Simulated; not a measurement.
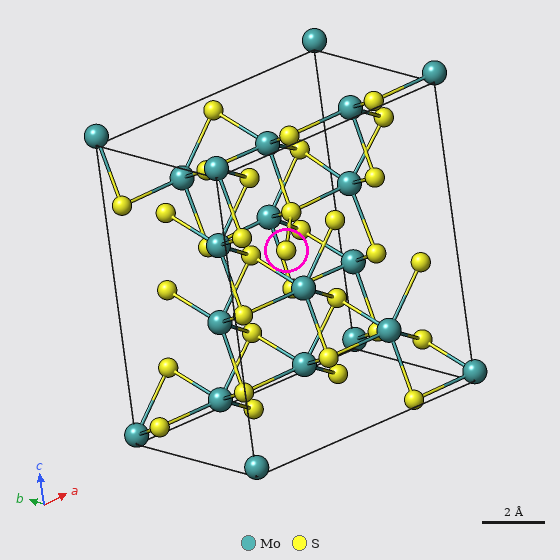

Structure drawing (ball-and-stick), viewed slightly off an axis. The parallelepiped is the supercell. The host is MoS$_{2}$, in a cell of 39 sites, and the cell carries a charge of -2. A ring marks the defect's site.

### What imperfection does the supercell contain?

An interstitial sulfur atom. It is bonded to one S at about 2.0 Å. Not all metal-metal contacts are counted.

The atoms were relaxed in the host's cell with DFT PBE, scalar-relativistic, plane waves, PAW.

Cost: the PBE relaxation behind this (40 atoms in its input) needed 3.2 min (wall time) on 4 threads of AMD EPYC 7R43 (Zen 3), with a peak memory of 3.4 GiB. The machine was shared, so the time is rough. The program was a development build.
